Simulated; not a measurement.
## TaN: one change and its effect

System: TaN (P-6m2, 2 atoms in the cell).
Method of the first run: Kohn-Sham DFT of a periodic cell, PBE0, built-in PAW, no spin polarisation.

The structure derives from an entry of the Crystallography Open Database. Text and figures count atoms from 1; the logs count them from 0 in places.

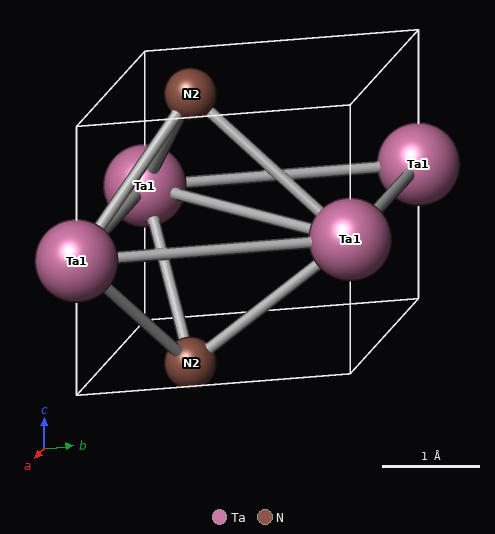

Figure 1. The input geometry (ball-and-stick view of the cell of the calculation, seen slightly off an axis; atoms are numbered from 1 in the order of the input). An atom can appear more than once, as a periodic image. Near neighbours in the periodic cell (some may lie outside the picture): Ta has 6 N at 2.23 Å and 8 Ta at 2.88 to 2.94 Å; N has 6 Ta at 2.23 Å.

**Input file, the first run**
```yaml
crystal:
  lattice:
    - [2.938, 0.0, 0.0]
    - [-1.469, 2.5443826363, 0.0]
    - [0.0, 0.0, 2.883]
  atoms:
    - { symbol: Ta, position: [0.0, 0.0, 0.5] }
    - { symbol: "N", position: [0.6666666667, 0.3333333333, 0.0] }
hamiltonian:
  xc: pbe0
  pseudopotentials: { kind: paw }
kpoints:
  mp_grid: { grid: [5, 5, 5] }
scf:
  occupations: { method: fermi_dirac, width: 0.05 }
output:
  forces: true
  stress: true
  eigenvalues: true
  write_density: true
  write_potential: true
  elf: true
  volumetric_format: npy
```

Hardware: 1 × NVIDIA H100 80GB HBM3, 2 threads of AMD EPYC (Zen 3), 144 GiB of memory available, shared host.

**Output, shortened to warnings, some set-up lines, iterations and results (the first run)**
```
Warning: output.stress: scf.convergence.dr2_threshold = 1e-7 eV (the SCF's general default) is looser than the 2e-10 eV advised for a printed stress (1e-10 eV for each atom of the cell: 2). What an SCF threshold leaves in a stress goes as its square root, and in the free energy as the threshold itself, and one threshold admits the most on a small cell: of the crystals measured, under no hybrid …
Warning: output.stress: scf.exx.energy_threshold = 1e-6 eV is looser than the 2e-8 eV advised for a stress under a hybrid functional (1e-8 eV for each atom of the cell: 2). Every SCF of the exchange loop can meet its threshold on dr2 while the loop round them stops early: no threshold on dr2 bounds what that leaves in the stress. Set scf.exx.energy_threshold to 2e-8 eV or tighter. The threshold …
Basis set: ecut = 420 eV, 405 PW (Γ), exchange–correlation on 40×40×40 points (8 copies of the dense FFT grid, shifted against one another)
Symmetry: 12 space group operations
k-points: 15 of 125 (time reversal used)
Initial density: superposition of atomic densities (neutral atoms: chi_scale 0, normalization atom), corrected by the library's trained network
[...]
SCF iter   1: F=—  HF=-10318.516259 eV  |F-HF|=—  |Δ(HF+E_count)|=         —  Δρ=8.50e-3  dr2=7.27e-3  ethr=1.77e-3  ⟨swp⟩=4.9  Hψ=767  notcnv=0
SCF iter   2: F=—  HF=-10318.516438 eV  |F-HF|=—  |Δ(HF+E_count)|=   1.80e-4  Δρ=3.96e-3  dr2=1.33e-3  ethr=4.04e-5  ⟨swp⟩=2.9  Hψ=399  notcnv=0
SCF iter   3: F=—  HF=-10318.516899 eV  |F-HF|=—  |Δ(HF+E_count)|=   4.61e-4  Δρ=4.39e-4  dr2=1.51e-5  ethr=7.32e-8  ⟨swp⟩=3.1  Hψ=860  notcnv=0
SCF iter   4: F=—  HF=-10318.516905 eV  |F-HF|=—  |Δ(HF+E_count)|=   6.10e-6  Δρ=8.96e-5  dr2=1.60e-6  ethr=7.32e-8  ⟨swp⟩=3.1  Hψ=438  notcnv=0
SCF iter   5: F=—  HF=-10318.516905 eV  |F-HF|=—  |Δ(HF+E_count)|=   6.00e-7  Δρ=1.72e-5  dr2=5.28e-8  ethr=8.92e-9  ⟨swp⟩=3.0  Hψ=364  notcnv=0
[... 16 lines ...]
SCF iter   4: F=—  HF=-10316.817855 eV  |F-HF|=—  |Δ(HF+E_count)|=   5.64e-7  Δρ=1.02e-5  dr2=1.13e-7  ethr=4.00e-10  ⟨swp⟩=4.1  Hψ=507  notcnv=0
SCF iter   5: F=—  HF=-10316.817855 eV  |F-HF|=—  |Δ(HF+E_count)|=   2.52e-9  Δρ=6.08e-7  dr2=1.06e-7  ethr=3.95e-11  ⟨swp⟩=2.9  Hψ=393  notcnv=0
SCF iter   6: F=—  HF=-10316.817855 eV  |F-HF|=—  |Δ(HF+E_count)|=   7.30e-7  Δρ=1.17e-5  dr2=2.67e-8  ethr=1.00e-12  ⟨swp⟩=5.1  Hψ=636  notcnv=0
SCF iter   7: F=-10316.817855 eV  HF=-10316.817855 eV  |F-HF|=2.36e-11  |Δ(HF+E_count)|=   7.45e-9  Δρ=4.17e-7  dr2=3.30e-9  ethr=1.00e-12  ⟨swp⟩=4.8  Hψ=560  notcnv=0
SCF 3 converged in 7 iterations: F = -10316.817855 eV  dr2 = 3.30e-9
  Residual-converged pass: ⟨swp⟩=1.9  Hψ=218  notcnv=0  max |occ|·‖R‖ = 2.4e-6 eV (tolerance 2.4e-6 eV)  dr2=3.30e-9  dr2_onsite=6.44e-13  max |Δocc| = 3.6e-14
hybrid outer 2: dexx = +4.641e-7 eV, tail = 1.33e-8 eV, Δε = 1.22e-3 eV (about 3.84e-5 eV left of the loop's levels)
hybrid SCF converged: 2 outer / 16 inner (+7 warm-up), last move |dexx| = 4.64e-7 eV, tail = 1.33e-8 eV
Stability not checked: this state was not tested for a lower state beside it, because the functional holds exact exchange (a hybrid, or Hartree-Fock), whose exchange loop this test does not read (fock_operator; see scf.lower_state_search)
Free energy (F): -10316.817856 eV
Frozen-core exchange: fock
Harris-Foulkes:  -10316.817856 eV  (|F-HF|=2.36e-11)
Internal energy: -10316.815637 eV  (E = F + TS)
E sigma→0 (E₀):  -10316.816746 eV
Entropy (-TS):   -0.002218 eV (-1.109 meV/atom)
Fermi energy:    20.473817 eV
--- Per-component energies (eV) ---
  E_band       = -93.076684
  E_kinetic    = 497.872963
  E_local      = -596.771339  (includes V_loc(G=0)·N_el)
  E_nonlocal   = 60.789666
  E_hartree    = 200.308857
  E_xc         = -215.994170
  E_vxc        = -217.997632  (∫ρ·V_xc dr)
  E_exx        = -57.257955  (= α·E_x^exact, valence–valence)
  E_paw        = -8528.351766  (= ΣΔE_a)
  E_vpaw       = -123.072075  (= ΣTr[D̂ρ^β])
  E_aug_tail   = 0.000200  (compensation charges beyond the density's cutoff)
  E_ewald      = -1674.023123
  E_core_change = -3.388971  (= ΣΔE_core)
  E_smearing   = -0.002218  (= −TS)
  E_closure    = 0.000000  (closes the sum)
  Σ components = -10316.817856   (vs F -10316.817856, Δ=1.82e-12)
--- Forces (eV/Å), atoms counted from 1 ---
  atom   1  Ta     0.00000000     0.00000000     0.00000000
  atom   2  N      0.00000000     0.00000000     0.00000000
  max |Σ_I F_I| component: 6.29e-16 eV/Å
--- Stress (GPa, compression-positive) ---
       -3.152032       0.000000       0.000000
        0.000000      -3.152032       0.000000
        0.000000       0.000000      -3.861080
  P = ⅓ Tr σ = -3.3884 GPa (-33.884 kbar)
```

The second run used a changed input.

**The two runs side by side**

```csv
quantity,the first run,the second run
outcome,converged,converged
free energy per atom (eV),−5158.4089,−5111.2434
"energy per atom, smearing taken to zero (eV)",−5158.4084,−5111.2429
gap on the mesh (eV),0.00,0.00
pressure (GPa),−3.39,−10.05
largest force (eV/Å),0.000,0.000
SCF iterations,23,23
irreducible k-points,15,15
plane waves at Γ,405,405
wall time (shared host),10 s,9.2 s
```

Which change of the input explains these differences?

The change (lines with − go, lines with + come):
```diff
-  xc: pbe0
+  xc: { exchange: pbesol, correlation: pbesol, exx: { coeff: 0.25 } }
```

The total energies belong to different methods, so their difference says nothing on which is more stable or more accurate. The pressure goes from −3.39 to −10.05 GPa. The number of SCF iterations is the same.

**Output, shortened to warnings, some set-up lines, iterations and results (the second run)**
```
Warning: output.stress: scf.convergence.dr2_threshold = 1e-7 eV (the SCF's general default) is looser than the 2e-10 eV advised for a printed stress (1e-10 eV for each atom of the cell: 2). What an SCF threshold leaves in a stress goes as its square root, and in the free energy as the threshold itself, and one threshold admits the most on a small cell: of the crystals measured, under no hybrid …
Warning: output.stress: scf.exx.energy_threshold = 1e-6 eV is looser than the 2e-8 eV advised for a stress under a hybrid functional (1e-8 eV for each atom of the cell: 2). Every SCF of the exchange loop can meet its threshold on dr2 while the loop round them stops early: no threshold on dr2 bounds what that leaves in the stress. Set scf.exx.energy_threshold to 2e-8 eV or tighter. The threshold …
Basis set: ecut = 420 eV, 405 PW (Γ), exchange–correlation on 40×40×40 points (8 copies of the dense FFT grid, shifted against one another)
Symmetry: 12 space group operations
k-points: 15 of 125 (time reversal used)
Initial density: superposition of atomic densities (neutral atoms: chi_scale 0, normalization atom), corrected by the library's trained network
[...]
SCF iter   1: F=—  HF=-10187.640298 eV  |F-HF|=—  |Δ(HF+E_count)|=         —  Δρ=1.45e-2  dr2=3.43e-2  ethr=1.77e-3  ⟨swp⟩=4.9  Hψ=768  notcnv=0
SCF iter   2: F=—  HF=-10187.632587 eV  |F-HF|=—  |Δ(HF+E_count)|=   7.71e-3  Δρ=4.92e-3  dr2=3.66e-3  ethr=1.90e-4  ⟨swp⟩=2.8  Hψ=402  notcnv=0
SCF iter   3: F=—  HF=-10187.632255 eV  |F-HF|=—  |Δ(HF+E_count)|=   3.32e-4  Δρ=8.65e-4  dr2=6.14e-5  ethr=3.28e-7  ⟨swp⟩=2.9  Hψ=768  notcnv=0
SCF iter   4: F=—  HF=-10187.632265 eV  |F-HF|=—  |Δ(HF+E_count)|=   1.04e-5  Δρ=1.25e-4  dr2=2.11e-6  ethr=3.28e-7  ⟨swp⟩=3.0  Hψ=389  notcnv=0
SCF iter   5: F=—  HF=-10187.632265 eV  |F-HF|=—  |Δ(HF+E_count)|=   3.95e-7  Δρ=1.23e-5  dr2=1.06e-8  ethr=1.17e-8  ⟨swp⟩=3.1  Hψ=409  notcnv=0
[... 16 lines ...]
SCF iter   4: F=—  HF=-10222.486875 eV  |F-HF|=—  |Δ(HF+E_count)|=   2.14e-7  Δρ=7.25e-6  dr2=8.50e-8  ethr=6.88e-11  ⟨swp⟩=4.1  Hψ=527  notcnv=0
SCF iter   5: F=—  HF=-10222.486875 eV  |F-HF|=—  |Δ(HF+E_count)|=   1.69e-9  Δρ=1.22e-6  dr2=8.07e-8  ethr=2.17e-11  ⟨swp⟩=2.9  Hψ=372  notcnv=0
SCF iter   6: F=—  HF=-10222.486876 eV  |F-HF|=—  |Δ(HF+E_count)|=   5.43e-7  Δρ=8.38e-6  dr2=1.77e-8  ethr=1.00e-12  ⟨swp⟩=5.1  Hψ=611  notcnv=0
SCF iter   7: F=-10222.486876 eV  HF=-10222.486876 eV  |F-HF|=1.64e-11  |Δ(HF+E_count)|=   6.71e-9  Δρ=4.37e-7  dr2=3.30e-9  ethr=1.00e-12  ⟨swp⟩=4.4  Hψ=538  notcnv=0
SCF 3 converged in 7 iterations: F = -10222.486876 eV  dr2 = 3.30e-9
  Residual-converged pass: ⟨swp⟩=2.0  Hψ=253  notcnv=0  max |occ|·‖R‖ = 2.3e-6 eV (tolerance 2.4e-6 eV)  dr2=3.30e-9  dr2_onsite=1.54e-12  max |Δocc| = 7.1e-14
hybrid outer 2: dexx = +4.473e-7 eV, tail = 1.30e-8 eV, Δε = 1.29e-3 eV (about 4.10e-5 eV left of the loop's levels)
hybrid SCF converged: 2 outer / 17 inner (+6 warm-up), last move |dexx| = 4.47e-7 eV, tail = 1.30e-8 eV
Stability not checked: this state was not tested for a lower state beside it, because the functional holds exact exchange (a hybrid, or Hartree-Fock), whose exchange loop this test does not read (fock_operator; see scf.lower_state_search)
Free energy (F): -10222.486876 eV
Frozen-core exchange: fock
Harris-Foulkes:  -10222.486876 eV  (|F-HF|=1.64e-11)
Internal energy: -10222.484658 eV  (E = F + TS)
E sigma→0 (E₀):  -10222.485767 eV
Entropy (-TS):   -0.002218 eV (-1.109 meV/atom)
Fermi energy:    20.315551 eV
--- Per-component energies (eV) ---
  E_band       = -95.079199
  E_kinetic    = 497.328848
  E_local      = -599.170931  (includes V_loc(G=0)·N_el)
  E_nonlocal   = 63.658812
  E_hartree    = 200.018184
  E_xc         = -214.784087
  E_vxc        = -217.604164  (∫ρ·V_xc dr)
  E_exx        = -57.210122  (= α·E_x^exact, valence–valence)
  E_paw        = -8435.097917  (= ΣΔE_a)
  E_vpaw       = -124.907907  (= ΣTr[D̂ρ^β])
  E_aug_tail   = 0.000191  (compensation charges beyond the density's cutoff)
  E_ewald      = -1674.023123
  E_core_change = -3.204512  (= ΣΔE_core)
  E_smearing   = -0.002218  (= −TS)
  E_closure    = -0.000000  (closes the sum)
  Σ components = -10222.486876   (vs F -10222.486876, Δ=0.00e0)
--- Forces (eV/Å), atoms counted from 1 ---
  atom   1  Ta     0.00000000     0.00000000     0.00000000
  atom   2  N      0.00000000     0.00000000     0.00000000
  max |Σ_I F_I| component: 6.66e-16 eV/Å
--- Stress (GPa, compression-positive) ---
       -9.462096       0.000000       0.000000
        0.000000      -9.462096       0.000000
        0.000000       0.000000     -11.222204
  P = ⅓ Tr σ = -10.0488 GPa (-100.488 kbar)
```

For both runs: Warnings: the exchange loop's threshold is looser than advised for the stress; the SCF threshold is looser than advised for the printed stress. Spin–orbit coupling is left out, which matters for Ta. The k-point mesh may be coarse for a cell of this size, so the results may not be converged.
